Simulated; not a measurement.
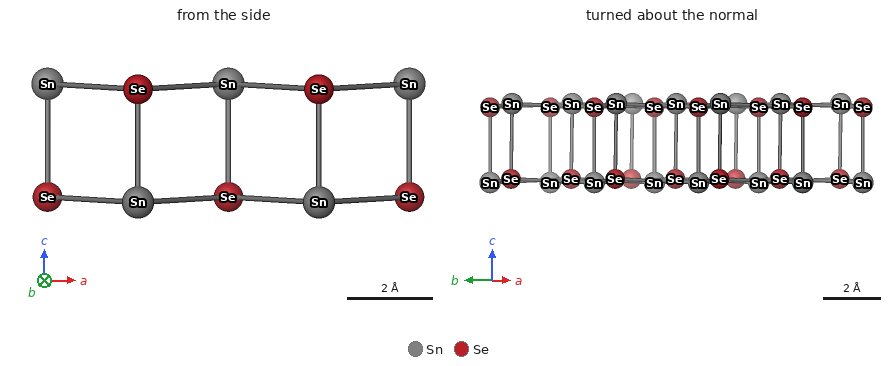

A ball-and-stick picture of a periodic sheet, seen from the side and turned about the normal. The surface normal points up in side views; the vacuum is left out. 2×3 cells are drawn in the plane, with atoms at the edges repeated.

The cell holds 2 Sn, 2 Se.

Which atoms form the outer planes?

The top face ends in Se and Sn, the bottom face in Se and Sn. The two faces are alike.

What is the thickness of the slab?

About 2.8 Å from the lowest to the highest atom.

Count the planes and say what each contains, starting at the top.

Two planes: SnSe / SnSe.

What does the bonding look like?

Each Sn has five Se in a distorted square pyramidal arrangement at about 2.7 to 3.1 Å. The coordination shell of Se holds five Sn in a distorted square pyramidal arrangement at about 2.7 to 3.1 Å. The contacts within bonding distance build SnSe layers parallel to the surface.

It goes back to a structure listed in the Materials Project. The cell was then strained or its atoms displaced on purpose. An electronic-structure calculation with the program was run on it.

Run time: the PBE single point behind this (4 atoms in its input) took 70 s of wall time on one thread (processor not recorded). The command was `dft run input.yaml --threads 1 --pin off --max-ram 1331MiB --backend cpu --events-out ev --progress --plain --runs-dir out`. The program was a development build.
